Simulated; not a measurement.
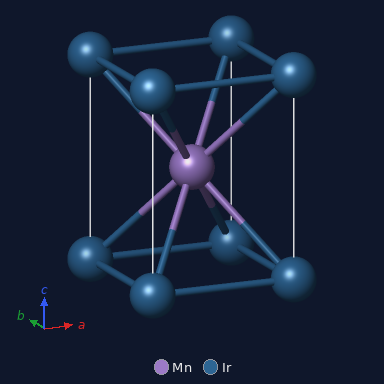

System: MnIr, space group P4/mmm (No. 123). The picture shows the conventional cell.

Input of the run:
```
crystal:
  lattice:
    - [2.5839266584, 0.0, 0.0]
    - [0.0, 2.5839266584, 0.0]
    - [0.0, 0.0, 3.5456655877]
  atoms:
    - { symbol: Mn, position: [0.5, 0.5, 0.5] }
    - { symbol: Ir, position: [0.0, 0.0, 0.0] }
basis:
  ecutwfc: 420
kpoints:
  mp_grid: { grid: [16, 16, 12] }
hamiltonian:
  xc: lda
scf:
  occupations: { method: fermi_dirac, width: 0.15 }
output:
  eigenvalues: true
phonons:
  method: dfpt
  eigenvectors: true
```

Launched with:
```bash
dft run input.yaml --threads 1 --pin off --max-ram 3072MiB --backend cpu --events-out ev --progress --plain --runs-dir out
```

Calculation: harmonic phonon frequencies at the zone centre with atoms at rest in the given cell, without the long-range term of polar modes, the three translations left out, imaginary frequencies are negative; plane waves with PAW datasets, Γ-centred k mesh. Level: LDA, no spin polarisation.

```tsv
setting	value
wave cutoff	420 eV
k mesh	16×16×12
occupations	Fermi–Dirac
smearing width	0.15 eV
volume relative to the relaxed cell	0.98
phonon method	linear response
```

What does the calculation give for the zone-centre optical phonon frequencies (the three acoustic modes are left out)?

No frequency is imaginary, so the structure is stable to these displacements (zone-boundary modes weren't tested here). The highest mode lies at 188.4 cm⁻¹. The optical modes lie at 179.4 (×2), 188.4 cm⁻¹.

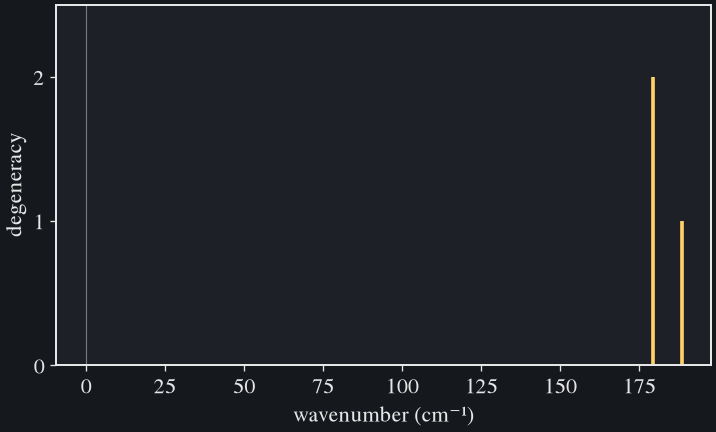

Limits of the calculation: metal sensitive to the k mesh; no spin polarisation, a magnetic state may lie lower.

Run time: the LDA phonon run behind this took 2.3 min (wall time) on one thread of AMD EPYC (Zen 3), with a peak memory of 1.1 GiB. The host was shared, so the time is rough. The program was a development build.
